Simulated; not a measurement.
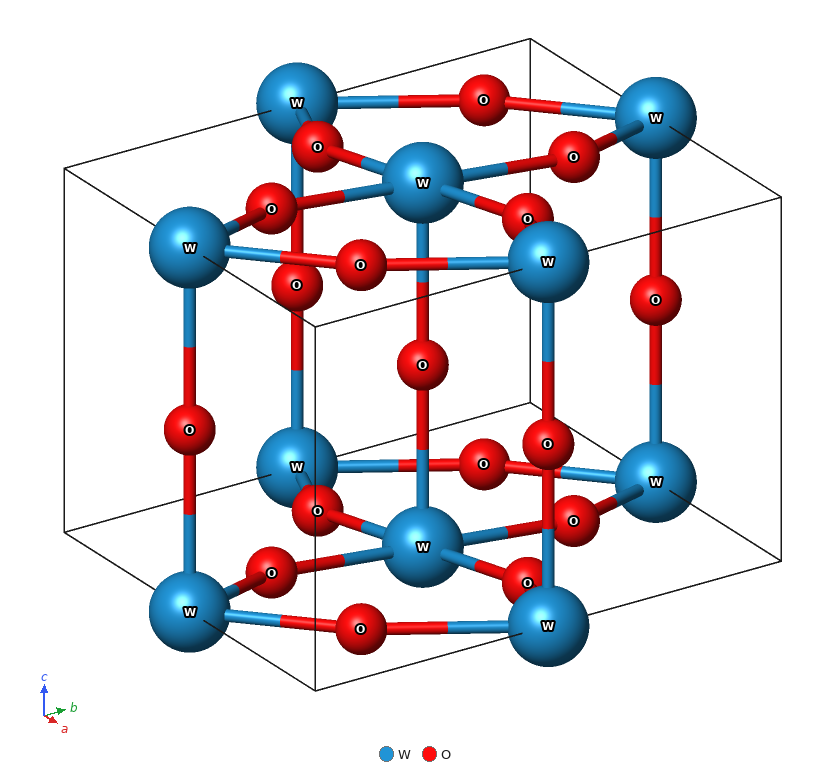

Crystal structure, ball-and-stick style, seen slightly off an axis. Lines trace the edges of the conventional unit cell.

Sticks mark O–W up to 2.42 Å (cut-off distances).

### Which compound is drawn?

WO₃. The cell holds 3 W, 9 O, counting shared atoms by their share.

### Lattice type?

Primitive hexagonal.

### State the space group and its number.

P6/mmm (No. 191), with W on 3f, O on 6l and O on 3g.

### What is the coordination of O?

Each O has two W.

### How far does the bonding extend?

The bonds build a three-dimensional framework.

It derives from a structure listed in the Materials Project. Earlier steps of the study, as a rule a relaxation of our own, may have changed the cell and positions, so they can lie some per cent off the listed ones. It went into a calculation with the program.

Run time: a run of the PBE+U single point behind this (36 atoms in its input) needed 5.3 s on 4 threads of AMD EPYC 7R43 (Zen 3), with a peak memory of 1.3 GiB. The host was shared, and the program was a development build.
